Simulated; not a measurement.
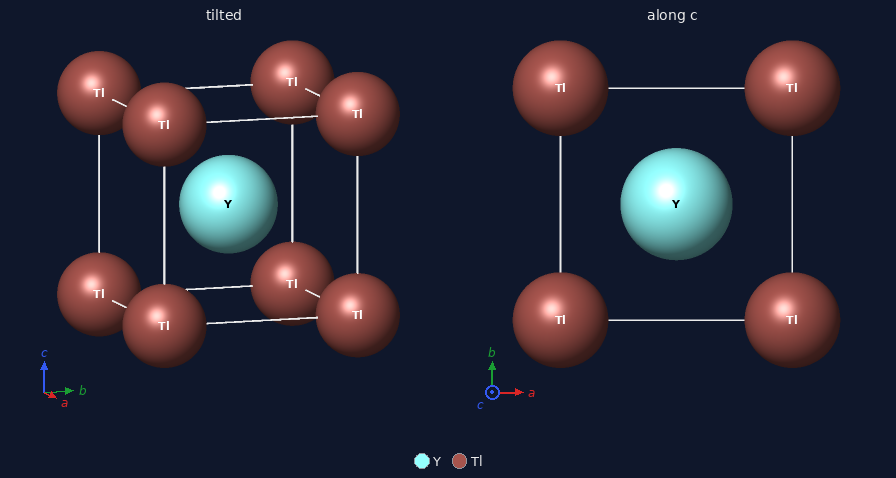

An orthographic spheres-only view of the structure, slightly off an axis and along the c axis. The conventional unit cell is outlined; an atom on or near a face, edge or corner is repeated at each equivalent position.

YTl, caesium chloride (CsCl, B2) type, space group Pm-3m (No. 221), a = 3.803 Å, b = 3.803 Å, c = 3.803 Å, α = 90.00°, β = 90.00°, γ = 90.00°. The initial geometry was a structure as deposited in the Crystallography Open Database. Earlier steps of the study may have refined or changed the cell and positions. It went into a calculation with the program.

This one geometry was computed with an electronic-structure code (DFT, plane waves, PAW) at four levels of theory: r2SCAN, PBE, PBE with spin-orbit coupling and LDA.

Which level gives the highest pressure at this volume, and what does that say about its equilibrium volume?

Highest: PBE (0.0 GPa), which points to the largest equilibrium volume. Lowest, with the smallest volume: LDA (-5.0 GPa). Levels within 0.5 GPa of each other can't be told apart.

How does the band gap change with the level of theory?

All levels give a metal.

Collect the results in a table.

| level | cutoff (eV) | k-mesh of the run's cell | gap (eV) | pressure (GPa) |
| --- | --- | --- | --- | --- |
| r2SCAN | 500 | 12×12×12 | metal | -1.0 |
| PBE | 420 | 12×12×12 | metal | 0.0 |
| PBE with spin-orbit coupling | 420 | 12×12×12 | metal | -0.7 |
| LDA | 420 | 12×12×12 | metal | -5.0 |

Gaps are taken on the k-mesh, the band path or extra points of each run.

Wall-clock times with 2 atoms in the input: PBE single point, 20 s; LDA single point, 20 s; r2SCAN single point, 37 s; PBE single point with spin-orbit coupling, 45 s. They ran on one thread of Arm Neoverse V1. Launch command: `dft run input.yaml --threads 1 --pin off --max-ram 2560MiB --backend cpu --events-out ev --progress --plain --runs-dir out`. Each time covers all that its run computed. The hosts were shared, and the program was a development build.
